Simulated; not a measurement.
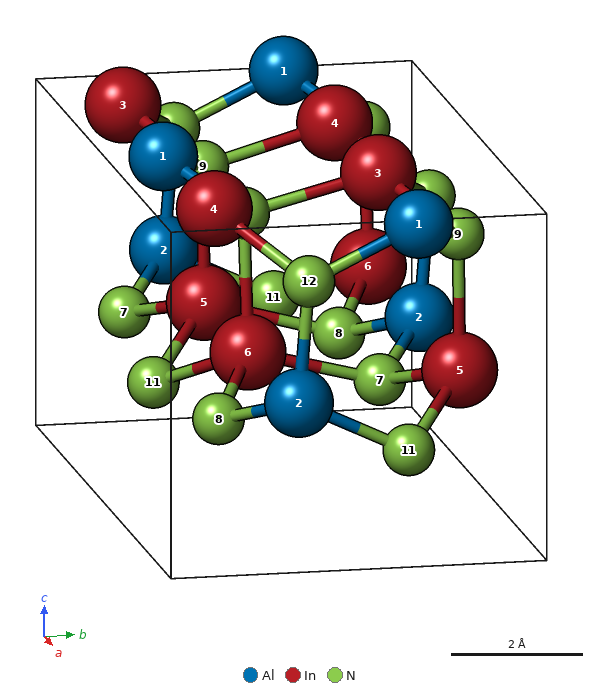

The starting point is a crystal of AlIn2N3 (set up in Cmc2_1). A ball-and-stick model of the conventional cell (2 times the calculation's cell), seen slightly off an axis. Lengths and directions refer to the drawn axes.

The calculation used DFT PBEsol, scalar-relativistic, plane waves, PAW. Set-up: plane-wave cutoff 420 eV; k-point mesh 6 × 6 × 6; occupations gaussian; smearing width 0.02 eV; no spin polarisation.

The variant: Biaxial strain in the a–b plane, +3.0 %, is applied. The c axis and the atoms are relaxed.

Question: What does the calculation give for the changed structure?

Answer: Energy change: +22.1 meV per atom. The pressure goes from 0.0 to −5.5 GPa. The principal stresses (compression positive) are −8.2 GPa along b, −8.4 GPa along a, none along the third axis. The gap on the k-mesh: 0.95 eV before, 0.76 eV after. Cell: a 10.187 → 10.493 Å (+3.0 %), b 5.863 → 6.038 Å (+3.0 %), c 5.445 → 5.322 Å (−2.3 %). Volume +3.7 %. The largest moves relative to the cell, 0.040 Å, are those of In atoms. By element the largest moves are In 0.040 Å, N 0.035 Å, Al 0.009 Å. Among the bonded contacts that change: In–N 2.157 → 2.187 to 2.197 Å, Al–N 1.895 → 1.921 to 1.929 Å, In–N 2.168 → 2.186 Å. The space group stays Cmc2_1 (No. 36).

Drawn alike, the variant:

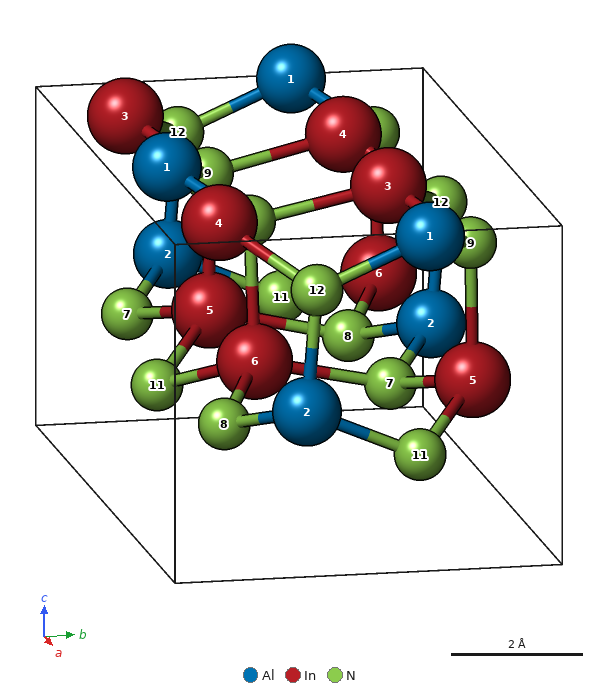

Wall times with 12 atoms in the input, where recorded: PBEsol single point, 14 s on 2 threads of Intel Xeon Platinum 8488C (Sapphire Rapids); PBEsol cell relaxation, 3.5 min on 2 threads of Arm Neoverse V2. Launch command: `dft run input.yaml --threads 2 --pin off --max-ram 5120MiB --backend cpu --events-out ev --progress --plain --runs-dir out`. This isn't a like-for-like benchmark. The hosts were shared with other jobs. The program was a development build.
